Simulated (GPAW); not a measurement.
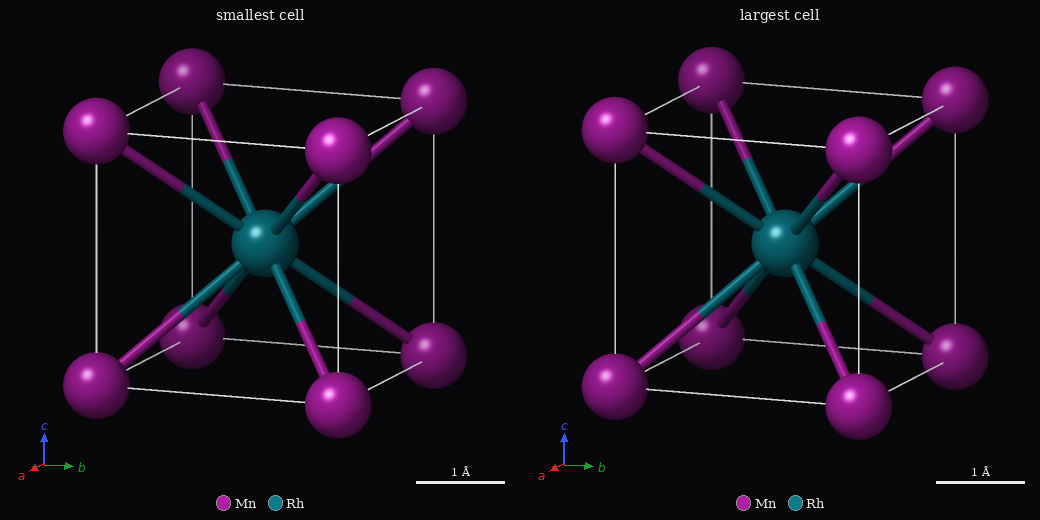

MnRh, caesium chloride (CsCl, B2) type, space group Pm-3m (No. 221), relaxed (cell and atoms, zero pressure) with five choices of dispersion term on top of PBEsol; the smallest and the largest of the relaxed conventional cells are drawn to one scale (sticks follow a distance rule). The start was a structure as deposited in the Crystallography Open Database.

Alike in all runs: GPAW 26.7.0; functional PBEsol; potentials PAW data sets generated in the run's folder for this functional; cutoff 600 eV; k mesh 9 × 9 × 9 on the run's cell of 2 atoms; occupations fermi-dirac, width 0.05 eV; collinear spin, ferromagnetic start; no spin-orbit coupling. All runs are metallic.

| level | volume (Å³/atom) | a (Å) | moment (μB/atom) |
| --- | --- | --- | --- |
| none | ? | ? | ? |
| D3(BJ) | 13.12 | 2.972 | 2.00 |
| D3(BJ)-ATM | 13.21 | 2.978 | 2.00 |
| D4 | 13.24 | 2.980 | 2.00 |
| D3 | 13.13 | 2.972 | 2.00 |

Fill in the row of none.

Answer. Volume 13.46 Å³/atom; a 2.997 Å; moment 2.01 μB/atom. That is the largest volume of all.

Order the levels by the relaxed volume, smallest first.

Answer. D3(BJ) (13.12 Å³/atom), D3 (13.13 Å³/atom), D3(BJ)-ATM (13.21 Å³/atom), D4 (13.24 Å³/atom), none (13.46 Å³/atom). Rows within a few tenths of a per cent can't be told apart.

Caveat: each step starts from the last one's moments, so a moment once lost doesn't come back; later steps reuse the first step's grids; a cell with one magnetic atom can't hold antiferromagnetic order, which such compounds often take; pairwise dispersion terms can overbind metals strongly.

Cost: 5 timed runs behind this (inputs of 2 atoms) took 2.2 to 2.4 min of wall time each (median 2.3 min), on one thread of Arm Neoverse V2. Among them: PBEsol cell relaxation, 2.2 min; PBEsol+D3(BJ) cell relaxation, 2.3 min; PBEsol+D4 cell relaxation, 2.3 min; PBEsol+D3 cell relaxation, 2.3 min. This isn't a like-for-like benchmark. The hosts were shared with other jobs.
